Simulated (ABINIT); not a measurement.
**Positron calculation of Bi2TeSe2 (part 1 of 2)**

- system: Bi2TeSe2 (R-3m, 5 atoms in the cell)
- method: Kohn-Sham DFT of a periodic cell, PBEsol, JTH PAW PBE v2.0 sp, no spin polarisation (ABINIT 10.8.3)

The structure derives from an entry of the Crystallography Open Database.

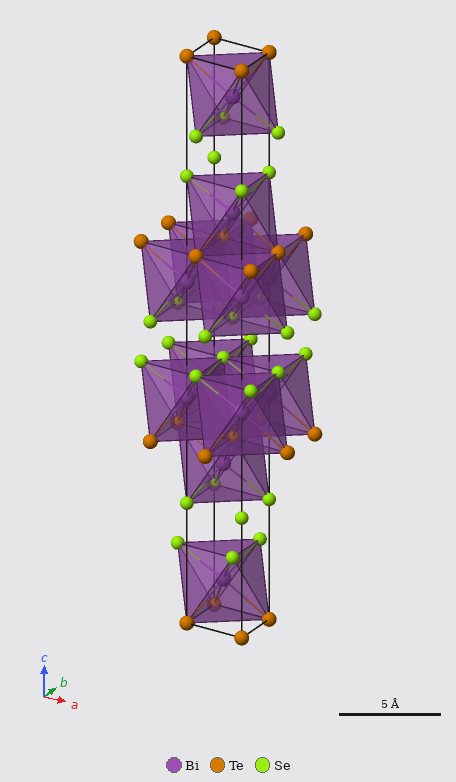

The input geometry (polyhedral view of the cell 3 times as large as that of the calculation, set on its symmetry axes, seen slightly off an axis; polyhedra are completed across the faces of the cell). An atom can appear more than once, as a periodic image.

Key numbers:

| quantity | value |
| --- | --- |
| outcome | converged |
| space group (tolerance 0.01 Å) | R-3m (166) |
| electrons treated | 28 |
| free energy | −1060.1349 eV |
| positron lifetime (one of the program's estimates) | 250.5 ps |
| Fermi energy | −4.575 eV |
| gap on the k-point mesh | 0.49 eV |
| pressure | 2.13 GPa |
| largest force (length of the vector) | 1.721 eV/Å |
| hardware | 1 thread of Arm Neoverse V1, 112 GiB of memory available, shared host |
| wall time | 1.8 min |
| peak memory | 0.27 GiB |

Notes:

Points of doubt noted for this run: PAW basis incomplete for positron. Spin–orbit coupling is left out, which matters for Bi.

Input file:
```
# Datasets
ndtset 2

# Pseudopotentials
pp_dirpath "./"
pseudos "Bi.GGA_PBE-JTH_sp.xml, Te.GGA_PBE-JTH.xml, Se.GGA_PBE-JTH.xml"

# Structure
acell 3*1.0 Angstrom
rprim
     2.0915000000     1.2075280880     9.7123333333
    -2.0915000000     1.2075280880     9.7123333333
     0.0000000000    -2.4150561760     9.7123333333
ntypat 3
znucl 83 52 34
natom 5
typat 1 1 2 3 3
xred
   0.6019400000   0.6019400000   0.6019400000
   0.3980600000   0.3980600000   0.3980600000
            0.0            0.0            0.0
   0.7884000000   0.7884000000   0.7884000000
   0.2116000000   0.2116000000   0.2116000000

# Plane-wave basis
ecut 11.0
pawecutdg 22.0

# Exchange and correlation
ixc -116133

# SCF cycle
nstep 80

# Output
iomode 3
prteig 0
prtebands 0
prtwf 0

# Dataset 1: electrons
kptopt1 1
ngkpt1 5 5 5
nshiftk1 1
shiftk1 0.0 0.0 0.0
nband1 18
occopt1 3
tsmear1 0.00183747
tolvrs1 1.0e-10
prtden1 1

# Dataset 2: positron in the electrons' density
positron2 1
ixcpositron2 11
getden2 1
kptopt2 0
nkpt2 1
kpt2 0.0 0.0 0.0
nband2 1
occopt2 2
occ2 1.0
posocc2 1.0
toldfe2 1.0e-7
nline2 10
nnsclo2 2
optforces2 0
optstress2 0
prtden2 0
```

Run as:
```bash
abinit run.abi > log 2>&1
```

Log:
```
.Version 10.8.3 of ABINIT
 DATASET    1 : space group R-3 m (#166); Bravais hR (rhombohedral)
================================================================================
 Values of the parameters that define the memory need for DATASET  1.
     intxc =       0    ionmov =       0      iscf =      17    lmnmax =       8
     lnmax =       4     mgfft =      60  mpssoang =       2    mqgrid =    3001
     natom =       5  nloc_mem =       2    nspden =       1   nspinor =       1
    nsppol =       1      nsym =      12    n1xccc =       1    ntypat =       3
    occopt =       3   xclevel =       2
       mpw =        1744          nfft =      216000          nkpt =          19
 PAW method is used; the additional fine FFT grid is defined by:
   mgfftf=        80    nfftf =    512000
================================================================================
================================================================================

 DATASET    2 : space group R-3 m (#166); Bravais hR (rhombohedral)
================================================================================
 Values of the parameters that define the memory need for DATASET  2.
     intxc =       0    ionmov =       0      iscf =      17    lmnmax =       8
     lnmax =       4     mgfft =      60  mpssoang =       2    mqgrid =    3001
     natom =       5  nloc_mem =       2    nspden =       1   nspinor =       1
    nsppol =       1      nsym =      12    n1xccc =       1    ntypat =       3
    occopt =       2   xclevel =       2
       mpw =         872          nfft =      216000          nkpt =           1
 PAW method is used; the additional fine FFT grid is defined by:
   mgfftf=        80    nfftf =    512000
================================================================================
================================================================================

--------------------------------------------------------------------------------
------------- Echo of variables that govern the present computation ------------
--------------------------------------------------------------------------------
 -outvars: echo values of preprocessed input variables --------
            acell      1.8897261259E+00  1.8897261259E+00  1.8897261259E+00 Bohr
              amu      2.08980370E+02  1.27600000E+02  7.89600000E+01
             ecut      1.10000000E+01 Hartree
           getden1          0
           getden2          1
              ixc     -116133
      ixcpositron1          1
      ixcpositron2         11
           jdtset        1    2
           kptopt1          1
           kptopt2          0
         kptrlatt        5    0    0      0    5    0      0    0    5
          kptrlen1     3.95236219E+01
          kptrlen2     3.00000000E+01
            natom           5
            nband1         18
            nband2          1
           ndtset           2
            ngfft          60      60      60
          ngfftdg          80      80      80
             nkpt1         19
             nkpt2          1
            nline1          4
            nline2         10
           nnsclo1          0
           nnsclo2          2
            nstep          80
             nsym          12
           ntypat           3
           occopt1          3
           occopt2          2
        optforces1          2
        optforces2          0
        optstress1          1
        optstress2          0
        pawecutdg      2.20000000E+01 Hartree
         positron1          0
         positron2          1
           prtden1          1
           prtden2          0
        prtebands           0
           prteig           0
            prtwf           0
            rprim      2.0915000000E+00  1.2075280880E+00  9.7123333333E+00
                      -2.0915000000E+00  1.2075280880E+00  9.7123333333E+00
                       0.0000000000E+00 -2.4150561760E+00  9.7123333333E+00
           shiftk1     0.00000000E+00  0.00000000E+00  0.00000000E+00
           shiftk2     5.00000000E-01  5.00000000E-01  5.00000000E-01
          spgroup         166
           toldfe1     0.00000000E+00 Hartree
           toldfe2     1.00000000E-07 Hartree
           tolvrs1     1.00000000E-10
           tolvrs2     0.00000000E+00
           tsmear1     1.83747000E-03 Hartree
           tsmear2     1.00000000E-02 Hartree
            typat      1  1  2  3  3
           useylm           1
           xangst      3.6112307861E-17 -2.9407999714E-16  1.7538725780E+01
                      -1.5081450881E-16  5.9078107840E-17  1.1598274220E+01
                       0.0000000000E+00  0.0000000000E+00  0.0000000000E+00
                      -8.0956929527E-17  3.4602353249E-16  2.2971610800E+01
                       2.2206457202E-17 -1.9147962925E-17  6.1653892000E+00
            xcart      6.8242371631E-17 -5.5573065370E-16  3.3143388321E+01
                      -2.8499811746E-16  1.1164144385E-16  2.1917561809E+01
                       0.0000000000E+00  0.0000000000E+00  0.0000000000E+00
                      -1.5298642480E-16  6.5388970952E-16  4.3410053083E+01
                       4.1964122338E-17 -3.6184405796E-17  1.1650897048E+01
             xred      6.0194000000E-01  6.0194000000E-01  6.0194000000E-01
                       3.9806000000E-01  3.9806000000E-01  3.9806000000E-01
                       0.0000000000E+00  0.0000000000E+00  0.0000000000E+00
                       7.8840000000E-01  7.8840000000E-01  7.8840000000E-01
                       2.1160000000E-01  2.1160000000E-01  2.1160000000E-01
            znucl       83.00000   52.00000   34.00000

================================================================================

 chkinp: Checking input parameters for consistency, jdtset=   1.

 chkinp: Checking input parameters for consistency, jdtset=   2.

================================================================================
== DATASET  1 ==================================================================

--- !DatasetInfo
iteration_state: {dtset: 1, }
dimensions: {natom: 5, nkpt: 19, mband: 18, nsppol: 1, nspinor: 1, nspden: 1, mpw: 1744, }
cutoff_energies: {ecut:  11.0, pawecutdg:  22.0, }
electrons: {nelect:   2.80000000E+01, charge:   0.00000000E+00, occopt:   3.00000000E+00, tsmear:   1.83747000E-03, }
meta: {optdriver: 0, ionmov: 0, optcell: 0, iscf: 17, paral_kgb: 0, }
...

 Real(R)+Recip(G) space primitive vectors, cartesian coordinates (Bohr,Bohr^-1):
 R(1)=  3.9523622  2.2818974 18.3536500  G(1)=  0.1265066  0.0730386  0.0181617
 R(2)= -3.9523622  2.2818974 18.3536500  G(2)= -0.1265066  0.0730386  0.0181617
 R(3)=  0.0000000 -4.5637948 18.3536500  G(3)=  0.0000000 -0.1460773  0.0181617
 Unit cell volume ucvol=  9.9317675E+02 bohr^3
 Angles (23,13,12)=  2.41252721E+01  2.41252721E+01  2.41252721E+01 degrees

 Coarse grid specifications (used for wave-functions):

 getcut: wavevector=  0.0000  0.0000  0.0000  ngfft=  60  60  60
         ecut(hartree)=     11.000   => boxcut(ratio)=   2.12628

 Fine grid specifications (used for densities):

 getcut: wavevector=  0.0000  0.0000  0.0000  ngfft=  80  80  80
         ecut(hartree)=     22.000   => boxcut(ratio)=   2.00462

--- Pseudopotential description ------------------------------------------------
- pspini: atom type   1  psp file is ./Bi.GGA_PBE-JTH_sp.xml
 Pseudopotential format is: paw10
 basis_size (lnmax)=  4 (lmn_size=  8), orbitals=   0   0   1   1
 Spheres core radius: rc_sph= 2.90574018
 Shapefunction is SIN type: shapef(r)=[sin(pi*r/rshp)/(pi*r/rshp)]**2
 Radius for shape functions =  2.20555141
 Compensation charge density is not taken into account in XC energy/potential

- pspini: atom type   2  psp file is ./Te.GGA_PBE-JTH.xml
 Pseudopotential format is: paw10
 basis_size (lnmax)=  4 (lmn_size=  8), orbitals=   0   0   1   1
 Spheres core radius: rc_sph= 2.31107438
 Shapefunction is SIN type: shapef(r)=[sin(pi*r/rshp)/(pi*r/rshp)]**2
 Radius for shape functions =  2.10488624
 Compensation charge density is not taken into account in XC energy/potential

- pspini: atom type   3  psp file is ./Se.GGA_PBE-JTH.xml
 Pseudopotential format is: paw10
 basis_size (lnmax)=  4 (lmn_size=  8), orbitals=   0   0   1   1
 Spheres core radius: rc_sph= 2.21132333
 Shapefunction is BESSEL type: shapef(r,l)=aa(1,l)*jl(q(1,l)*r)+aa(2,l)*jl(q(2,l)*r)
 Radius for shape functions =  2.00656599
 Compensation charge density is not taken into account in XC energy/potential

   1.09190357E+04                                ecore*ucvol(ha*bohr**3)
--------------------------------------------------------------------------------

================================================================================

--- !BeginCycle
iteration_state: {dtset: 1, }
solver: {iscf: 17, nstep: 80, nline: 4, wfoptalg: 10, }
tolerances: {tolvrs: 1.00E-10, }
...

     iter   Etot(hartree)      deltaE(h)  residm     nres2
 ETOT  1  -38.888167471673    -3.889E+01 4.183E-02 7.996E+00
 ETOT  2  -38.960269140323    -7.210E-02 5.206E-03 7.869E-01
 ETOT  3  -38.959403260678     8.659E-04 1.935E-03 1.499E-01
 ETOT  4  -38.959226750795     1.765E-04 1.383E-03 4.845E-03
 ETOT  5  -38.959236145245    -9.394E-06 9.567E-04 2.345E-03
 ETOT  6  -38.959237217161    -1.072E-06 4.408E-04 2.336E-04
 ETOT  7  -38.959237087042     1.301E-07 2.181E-04 3.388E-05
 ETOT  8  -38.959237244272    -1.572E-07 8.683E-05 3.289E-06
 ETOT  9  -38.959237261615    -1.734E-08 4.187E-05 3.460E-07
 ETOT 10  -38.959237264051    -2.436E-09 3.676E-05 1.704E-07
 ETOT 11  -38.959237264082    -3.042E-11 8.219E-06 1.399E-08
 ETOT 12  -38.959237264181    -9.882E-11 1.699E-05 8.729E-09
 ETOT 13  -38.959237264170     1.106E-11 3.756E-06 4.095E-10
 ETOT 14  -38.959237264171    -1.769E-12 7.692E-06 1.236E-10
 ETOT 15  -38.959237264173    -1.954E-12 1.691E-06 2.204E-11

 At SCF step   15       nres2   =  2.20E-11 < tolvrs=  1.00E-10 =>converged.

 Cartesian components of stress tensor (hartree/bohr^3)
  sigma(1 1)= -6.91493312E-05  sigma(3 2)=  0.00000000E+00
  sigma(2 2)= -6.91493311E-05  sigma(3 1)=  0.00000000E+00
  sigma(3 3)= -7.92327065E-05  sigma(2 1)=  0.00000000E+00

--- !ResultsGS
iteration_state: {dtset: 1, }
comment   : Summary of ground state results
lattice_vectors:
- [  3.9523622,   2.2818974,  18.3536500, ]
- [ -3.9523622,   2.2818974,  18.3536500, ]
- [  0.0000000,  -4.5637948,  18.3536500, ]
lattice_lengths: [  18.91255,   18.91255,   18.91255, ]
lattice_angles: [ 24.125,  24.125,  24.125, ] # degrees, (23, 13, 12)
lattice_volume:   9.9317675E+02
convergence: {deltae: -1.954E-12, res2:  2.204E-11, residm:  1.691E-06, diffor: null, }
etotal    :  -3.89592373E+01
entropy   :   0.00000000E+00
fermie    :  -1.68133616E-01
cartesian_stress_tensor: # hartree/bohr^3
- [ -6.91493312E-05,   0.00000000E+00,   0.00000000E+00, ]
- [  0.00000000E+00,  -6.91493311E-05,   0.00000000E+00, ]
- [  0.00000000E+00,   0.00000000E+00,  -7.92327065E-05, ]
pressure_GPa:   2.1333E+00
xred      :
- [  6.0194E-01,   6.0194E-01,   6.0194E-01, Bi]
- [  3.9806E-01,   3.9806E-01,   3.9806E-01, Bi]
- [  0.0000E+00,   0.0000E+00,   0.0000E+00, Te]
- [  7.8840E-01,   7.8840E-01,   7.8840E-01, Se]
- [  2.1160E-01,   2.1160E-01,   2.1160E-01, Se]
cartesian_forces: # hartree/bohr
- [  1.33411721E-17,   1.08042858E-17,  -3.34604350E-02, ]
- [  7.37338444E-19,   3.54151135E-18,   3.34604350E-02, ]
- [ -7.00580148E-18,   2.34004677E-19,  -0.00000000E+00, ]
- [ -4.41943460E-19,  -5.53152863E-18,  -9.62954935E-03, ]
- [ -6.63076559E-18,  -9.04827320E-18,   9.62954935E-03, ]
force_length_stats: {min:   7.00970845E-18, max:   3.34604350E-02, mean:   1.72359937E-02, }
...

 Integrated electronic density in atomic spheres:
 ------------------------------------------------
 Atom  Sphere_radius  Integrated_density
    1        2.90574          3.44132585
    2        2.90574          3.44132585
    3        2.31107          3.18682553
    4        2.21132          3.83141997
    5        2.21132          3.83141997

================================================================================

 ----iterations are completed or convergence reached----
```
